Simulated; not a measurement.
The cell below is ZrOs in space group Pm-3m. The cell is taken from a calculation's input that goes back to an entry of the Crystallography Open Database (an earlier step may have relaxed or displaced it).

```yaml
crystal:
  lattice:
    - [3.26300, 0.00000, 0.00000]
    - [0.00000, 3.26300, 0.00000]
    - [0.00000, 0.00000, 3.26300]
  atoms:
    - { symbol: Zr, position: [0.50000, 0.50000, 0.50000] }
    - { symbol: Os, position: [0.00000, 0.00000, 0.00000] }
```

Atoms are hard spheres with metallic radii: Zr 1.60 Å, Os 1.35 Å.

Q: Find the largest hole by geometry, and further ones that a grid search gives (radius above 0.15 Å; smaller ones may be missed, and maxima closer than 0.25 Å are merged).

A:
```
hole  site              x, y, z  radius (Å)  nearest atoms                  shape
  V1   12h  0.000, 0.164, 0.500        0.37    2 Zr + 2 Os  distorted tetrahedral
```

Nearest atoms are those whose sphere lies within 0.15 Å of the hole's sphere; in brackets, those within 0.5 Å. The largest sphere that fits anywhere has a diameter of 0.73 Å; the largest that can travel through the crystal, about 0.4 Å.

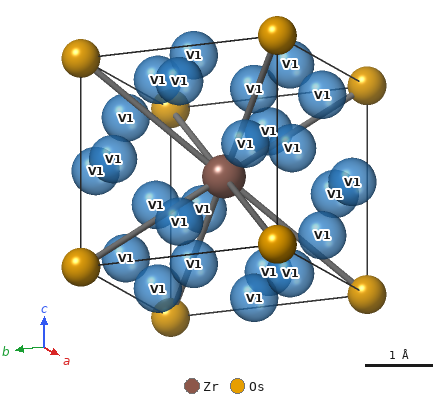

Translucent spheres (V1) fill the 1 hole listed first by a grid search for holes with a radius above 0.15 Å (the largest is sure; smaller ones may be missed, and maxima closer than 0.25 Å are merged) at their true size; atoms are drawn smaller than their model radii. View from a free direction.

The PBE single point behind this (2 atoms in its input) took 1.2 s of wall time on one thread (processor not recorded). The program was a development build.
